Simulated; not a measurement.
**MnS: density, localisation and related maps**

Input file:

```
crystal:
  lattice:
    - [0.0, 2.8233573086, 2.8233573086]
    - [2.8233573086, 0.0, 2.8233573086]
    - [2.8233573086, 2.8233573086, 0.0]
  atoms:
    - { symbol: Mn, position: [0.0, 0.0, 0.0], spin: 4.76 }
    - { symbol: S, position: [0.25, 0.25, 0.25], spin: 0.12 }
basis:
  ecutwfc: 500
kpoints:
  mp_grid: { grid: [12, 12, 12] }
  band_path:
    path:
      - [[0.0, 0.0, 0.0], [-0.5, -0.5, 0.0], [-0.375, -0.375, 0.25]]
      - [[-0.375, 0.0, 0.375], [0.0, 0.0, 0.0], [0.0, 0.0, 0.5], [-0.5, -0.25, 0.25], [-0.5, -0.5, 0.0]]
    npoints: 14
hamiltonian:
  xc: r2scan
scf:
  occupations: { method: gaussian, width: 0.02 }
  n_extra_bands: 6
output:
  forces: true
  stress: true
  eigenvalues: true
  populations: true
  dos: { projected: true, de: 0.02, nscf_kmesh: { grid: [18, 18, 18] } }
  bader: true
  write_density: true
  write_potential: true
  elf: true
  volumetric_format: npy
magnetization:
  spin_polarized: true
checkpoint:
  read: start.run
  write: ck
  compress: false
  write_wavefunctions: false
  write_every: 100000
```

Command:

```sh
dft run input.yaml --threads 1 --pin off --max-ram 2560MiB --backend cpu --events-out ev --progress --plain --runs-dir out
```

Below, planes, directions and counts refer to the conventional cell (a = 5.65 Å, b = 5.65 Å, c = 5.65 Å, α = 90.00°, β = 90.00°, γ = 90.00°).

Space group F-43m; spin-polarised.

Computed with DFT r2SCAN, scalar-relativistic, plane waves, PAW.

The density is the valence pseudo-density of a PAW calculation; it isn't the true density close to the nuclei.

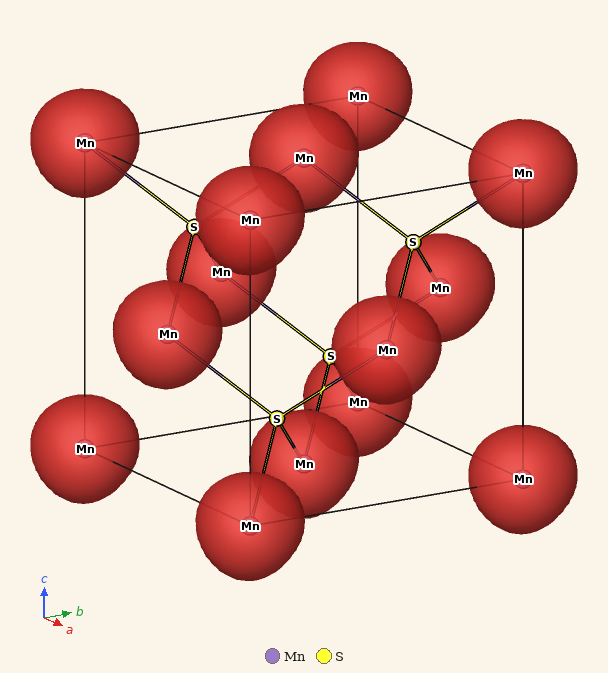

Figure 1. Isosurface of the spin density at +0.2 e/Å³ (red), seen at an oblique angle. Sticks mark near contacts.

**Describe the spin distribution.**

The largest spin moments sit on Mn: +4.3 μB (×4) in one cell of 8 atoms, with smaller moments on S (up to +0.10 μB): parallel main moments, as they must be, since the calculation's own cell holds one magnetic site. The cell of the calculation (2 atoms) carries 5.0 μB of net spin moment.

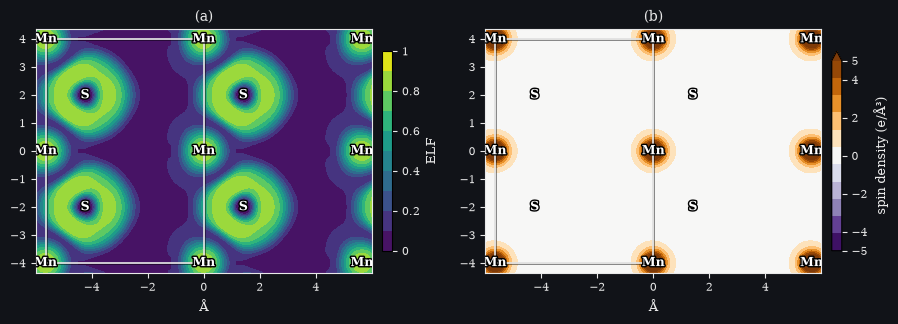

Figure 2. (a) electron localisation function; (b) spin density (up minus down) on the (110) plane of the conventional cell.

**Interpret the plot.**

Atoms in the plane: Mn and S.
Mn–S (2.45 Å): the ELF peaks at about 0.90 in the valence shell of S, 0.8 Å from its nucleus, and is about 0.50 at the midpoint.
The features right at Mn lie inside the PAW spheres, where the map follows smoothed inner orbitals and isn't to be read closely.

**Does the calculation make it a metal, or give it a gap?**

It is gapped, with a Kohn–Sham gap of 0.73 eV on the k-point mesh, an upper bound to the gap of this method.

**Which way does charge flow, and how much by Bader's partition?**

Electrons move from Mn towards S. Bader charges: Mn +1.25 and S −1.25 e.

Cost: a run of the calculation behind this (2 atoms in its input, 2 SCF iterations) took 70 s of wall time on one thread of Arm Neoverse V2, with a peak memory of 0.59 GiB. The host was shared with other jobs. The program was a development build.
